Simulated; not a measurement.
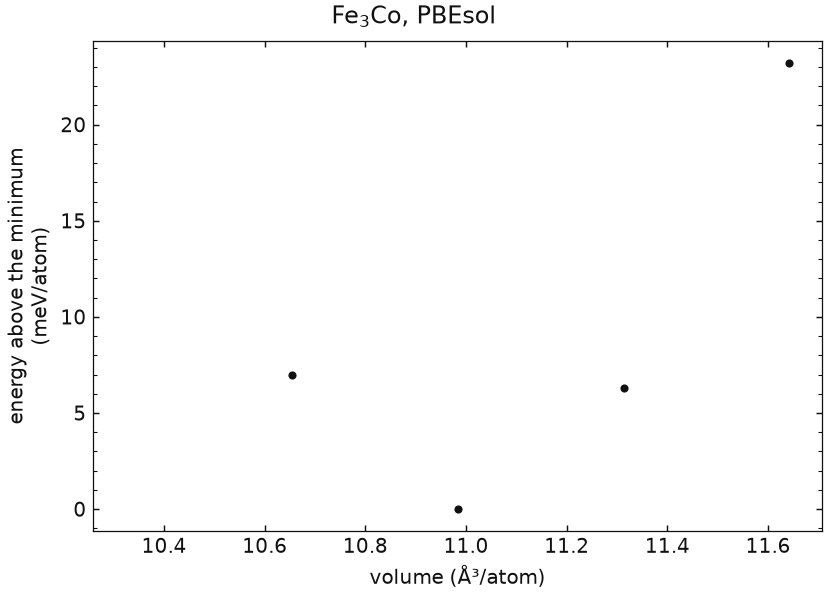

The plot gives the computed energy above the minimum against volume for Fe₃Co, space group P4/mmm (No. 123).

The given structure:
```cif
data_structure
_symmetry_space_group_name_H-M 'P 1'
_symmetry_Int_Tables_number 1
_cell_length_a 3.9674
_cell_length_b 3.9674
_cell_length_c 2.7911
_cell_angle_alpha 90.000
_cell_angle_beta 90.000
_cell_angle_gamma 90.000
_cell_volume 43.93
loop_
_atom_site_label
_atom_site_type_symbol
_atom_site_fract_x
_atom_site_fract_y
_atom_site_fract_z
_atom_site_occupancy
Fe1 Fe 0.50000 0.50000 0.00000 1
Fe2 Fe 0.50000 0.00000 0.50000 1
Fe3 Fe 0.00000 0.50000 0.50000 1
Co1 Co 0.00000 0.00000 0.00000 1
```

Calculation: third-order Birch-Murnaghan fit to density functional energies at scaled volumes of the given relaxed cell, shape and atoms relaxed at each volume (as far as symmetry leaves them free); energies count from the fitted minimum; plane waves with PAW datasets, Γ-centred k mesh. Level: PBEsol, collinear spin. The state reached is ferromagnetic.

- wave cutoff: 420 eV
- k mesh: 10×10×16
- occupations: Gaussian
- smearing width: 0.1 eV

The point at volume 10.324 Å³/atom is left out of the plot. What does the calculation give there?

```json
{"volume (Å³/atom)": "10.324", "energy above the minimum (meV/atom)": "30.2"}
```

Note: bands unlocked at the loops exit; forces off the residual converged image; levels loosely converged.

Wall-clock times with 4 atoms in the input, where recorded: PBEsol fixed-volume relaxation (4 runs), 1.8 to 2.6 min each on one thread of virtual AMD Turin (Zen 5); PBEsol cell relaxation, 4.5 min on one thread of Arm Neoverse V1. The times give a sense of scale, and aren't a controlled comparison. The hosts were shared, and the program was a development build.
